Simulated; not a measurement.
System: a slab cut from TiGe₂ (slab content Ti₆Ge₁₂), space group Fddd (No. 70).

The given structure:
```
CELL_PARAMETERS angstrom
0.00000 4.36630 4.26300
2.49620 0.00000 4.26300
2.49620 4.36630 0.00000
ATOMIC_POSITIONS crystal
Ti 0.00000 0.00000 0.00000
Ti 0.25000 0.25000 0.25000
Ge 0.66833 0.66833 0.33167
Ge 0.33167 0.33167 0.66833
Ge 0.58167 0.58167 0.91833
Ge 0.91833 0.91833 0.58167
```

One of the inputs:
```
crystal:
  lattice:
    - [4.9923952386, 0.0, 0.0]
    - [-2.4961976193, 4.2629633776, 0.0]
    - [0.0, 0.0, 25.9156624694]
  atoms:
    - { symbol: Ti, position: [0.0, 0.5, 0.289400281] }
    - { symbol: Ge, position: [0.6683267703, 0.8366535407, 0.289400281] }
    - { symbol: Ge, position: [0.3316732297, 0.1633464593, 0.289400281] }
    - { symbol: Ti, position: [0.5, 0.0, 0.3736401686] }
    - { symbol: Ge, position: [0.8316732297, 0.6633464593, 0.3736401686] }
    - { symbol: Ge, position: [0.1683267703, 0.3366535407, 0.3736401686] }
    - { symbol: Ti, position: [0.5, 0.5, 0.4578800562] }
    - { symbol: Ge, position: [0.1683267703, 0.8366535407, 0.4578800562] }
    - { symbol: Ge, position: [0.8316732297, 0.1633464593, 0.4578800562] }
    - { symbol: Ti, position: [0.0, 0.0, 0.5421199438] }
    - { symbol: Ge, position: [0.3316732297, 0.6633464593, 0.5421199438] }
    - { symbol: Ge, position: [0.6683267703, 0.3366535407, 0.5421199438] }
    - { symbol: Ti, position: [0.0, 0.5, 0.6263598314] }
    - { symbol: Ge, position: [0.6683267703, 0.8366535407, 0.6263598314] }
    - { symbol: Ge, position: [0.3316732297, 0.1633464593, 0.6263598314] }
    - { symbol: Ti, position: [0.5, 0.0, 0.710599719] }
    - { symbol: Ge, position: [0.8316732297, 0.6633464593, 0.710599719] }
    - { symbol: Ge, position: [0.1683267703, 0.3366535407, 0.710599719] }
basis:
  ecutwfc: 420
kpoints:
  mp_grid: { grid: [8, 8, 1] }
hamiltonian:
  xc: pbesol
scf:
  occupations: { method: gaussian, width: 0.1 }
output:
  forces: true
  eigenvalues: true
  write_density: true
  write_potential: true
  elf: true
  volumetric_format: npy
relax:
  adjacent_minimum: "off"
  f_tol: 0.02
  max_steps: 60
efield:
  axis: 3
  dipole_correction: true
  ramp_width: 0.04
```

Command:
```bash
dft run input.yaml --threads 2 --pin off --max-ram 5120MiB --backend cpu --events-out ev --progress --plain --runs-dir out
```

Calculation: spacing and rumpling of the atomic planes of a slab cut from the relaxed bulk cell along the Miller plane (conventional indices), bottom to top, after all atoms relax, plane waves with PAW datasets, Γ-centred k mesh. Level: PBEsol, no spin polarisation.

- space group in which the indices count: 70
- Miller index h: 0
- Miller index k: 1
- Miller index l: 0
- top plane: TiGe2
- bottom plane: TiGe2
- planes: 6
- surface cell: (1, 1)
- slab thickness as cut: 10.92 Å
- vacuum: 15 Å
- surface area: 21.28 Å²
- surface a: 4.992 Å
- surface b: 4.94 Å
- surface angle: 120.4 °
- slab atoms: 18
- wave cutoff: 420 eV
- k mesh: 8×8×1
- occupations: Gaussian
- smearing width: 0.1 eV
- boundary: dipole corrected

Predict the spacing change of each pair of planes. The cases: 1–2; 2–3; 3–4; 4–5; 5–6.

The least value, −0.004 Å, is that of 3–4, and the largest, 0.038 Å, that of 1–2 and 5–6.

```
pair of planes  spacing change (Å)  spacing to next (Å)
           1–2               0.038                2.221
           2–3               0.024                2.207
           3–4              -0.004                2.180
           4–5               0.024                2.207
           5–6               0.038                2.221
```

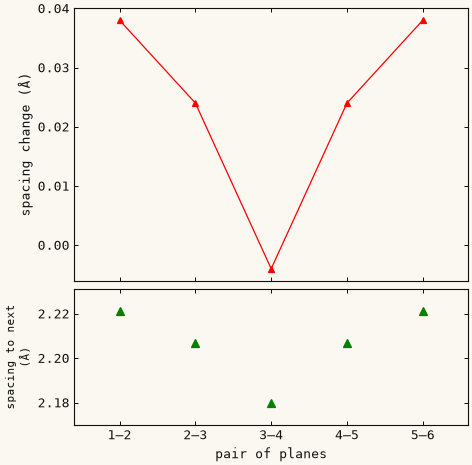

Note: xc potential rough in thin density.

Wall times, where recorded: PBEsol single point (2 runs, 6 to 18 atoms), 6.1 s to 5.1 min each; PBEsol relaxation (18 atoms), 40 min. They ran on 2 threads of AMD EPYC 7R43 (Zen 3) or Intel Xeon 6975P-C (Granite Rapids). The times give a sense of scale, and aren't a controlled comparison. The hosts were shared, and the program was a development build.
